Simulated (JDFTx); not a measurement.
# CdS: 7 runs along one coordinate

System: CdS (F-43m, 2 atoms in the cell).
Method: Kohn-Sham DFT of a periodic cell, PBEsol, PseudoDojo-SR-PBEsol-0.4.1-standard, no spin polarisation (JDFTx 1.7.0 (patched build)).

The 7 runs differ only in the geometry, by an even scaling of the cell at fixed fractional positions. The structure derives from an entry of the Crystallography Open Database.

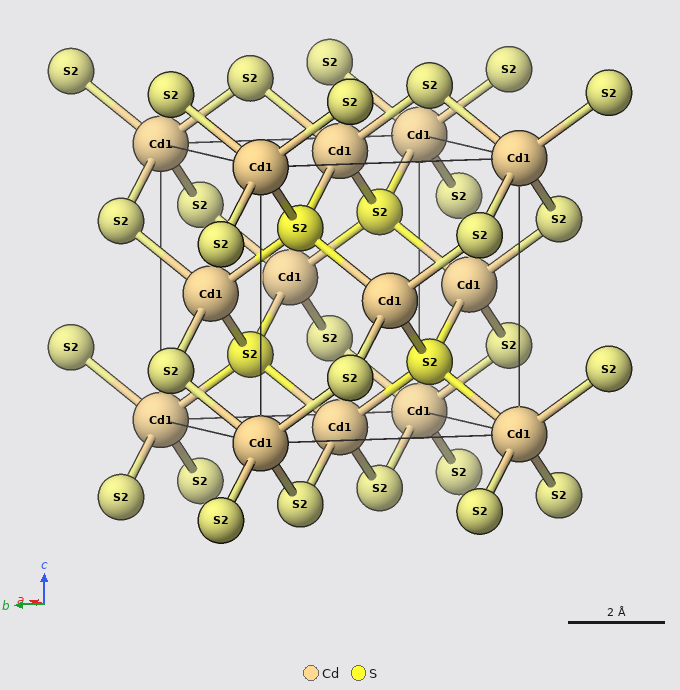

Figure 1. The structure of run 4 (ball-and-stick view of the cell 4 times as large as that of the calculation, set on its symmetry axes, seen at an oblique angle; neighbours outside the cell are drawn fainter; atoms are numbered from 1 in the order of the input). An atom can appear more than once, as a periodic image.

**Input of run 4**
```
lattice \
    0.0000000000     5.5113862425     5.5113862425 \
    5.5113862425     0.0000000000     5.5113862425 \
    5.5113862425     5.5113862425     0.0000000000
coords-type Lattice
ion Cd     0.0000000000     0.0000000000     0.0000000000 1
ion S      0.7500000000     0.7500000000     0.7500000000 1

ion-species pseudo/Cd.upf
ion-species pseudo/S.upf
elec-cutoff 51 408
elec-ex-corr gga-PBEsol
kpoint-folding 8 8 8
elec-smearing Fermi 0.0018374661
elec-n-bands 19
electronic-SCF nIterations 100 energyDiffThreshold 1e-09
electronic-minimize nIterations 30 energyDiffThreshold 1e-7
forces-output-coords Cartesian

dump-name run.$VAR
dump End Ecomponents EigStats BandEigs Kpoints Forces Stress
```

Command:
```bash
jdftx -c 1 -i CdS.in -o CdS.out
```

Run 3 differs from it as follows:
```diff
-    0.0000000000     5.5113862425     5.5113862425 \
-    5.5113862425     0.0000000000     5.5113862425 \
-    5.5113862425     5.5113862425     0.0000000000
+    0.0000000000     5.4743959585     5.4743959585 \
+    5.4743959585     0.0000000000     5.4743959585 \
+    5.4743959585     5.4743959585     0.0000000000
```

**Results, with one run withheld**

| run | volume per atom (Å³) | free energy per atom, from the lowest run given (meV) | pressure (GPa) | gap on the mesh (eV) |
| --- | --- | --- | --- | --- |
| 1 | 23.319 | 16.76 | 4.03 | 1.13 |
| 2 | 23.815 | 6.66 | 2.43 | 1.09 |
| 3 | 24.312 | ? | ? | ? |
| 4 | 24.808 | 0.00 | −0.27 | 1.00 |
| 5 | 25.304 | 2.51 | −1.41 | 0.96 |
| 6 | 25.800 | 8.36 | −2.43 | 0.92 |
| 7 | 26.296 | 17.20 | −3.34 | 0.88 |

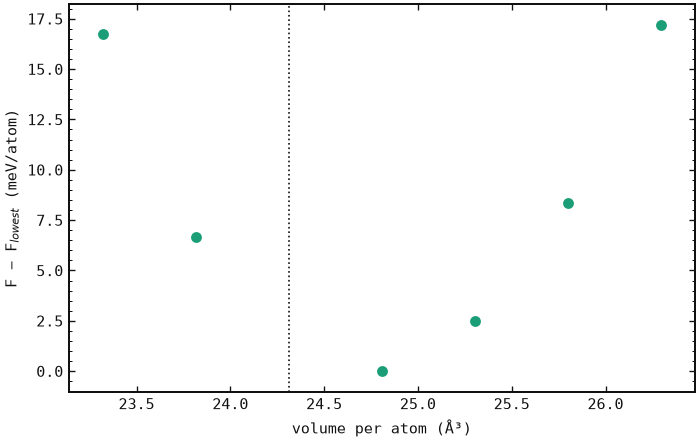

Figure 2. Free energy per atom of the runs given; the dotted line marks run 3.

Fit the runs given and predict run 3.

A cubic polynomial in V^(−2/3) (the Birch–Murnaghan form), fitted to the 6 runs given, misses them by under 0.01 meV per atom. With x = V^(−2/3) − 0.11742 Å⁻², it reads F = 0.081922 − 671.36 x + 7.6437e+05 x² + 1.876e+06 x³ (meV per atom). At run 3 it gives 1.23 meV per atom, and the run itself gives 1.24. The slope of the fit gives a pressure −dF/dV of 1.05 GPa there, and the run prints 1.00 GPa. The fit has its minimum at 24.715 Å³ per atom, where V d²F/dV² gives 61.4 GPa: the bulk modulus at this level, since symmetry fixes the shape and the positions. The gap on the mesh goes, without turning, from 1.13 eV in run 1 to 0.88 eV in run 7; run 3 has 1.04 eV. These are gaps of this functional on this mesh, which can miss the band edges; they aren't the measured gap.

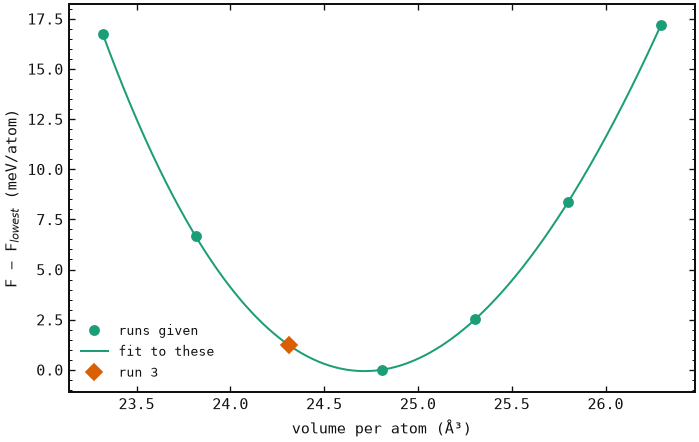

Figure 3. The fit and the withheld run.

**Some lines of the output (run 3)**
```
[...]
unit cell volume = 328.124
     Etot =     -178.2575851994525635
        F =     -178.2575852100104328
	HOMO-LUMO gap: +0.038388
	Optical gap  : +0.038388 at state 0 ( [ +0.000000 +0.000000 +0.000000 ] spin 0 )
```

Run times: 7 timed runs behind this (PBEsol equation of state; inputs of 2 atoms) took 1.9 to 2.3 min of wall time each (median 2 min), on one thread of Intel Xeon 6975P-C (Granite Rapids). The hosts were shared with other jobs, which can slow a run.
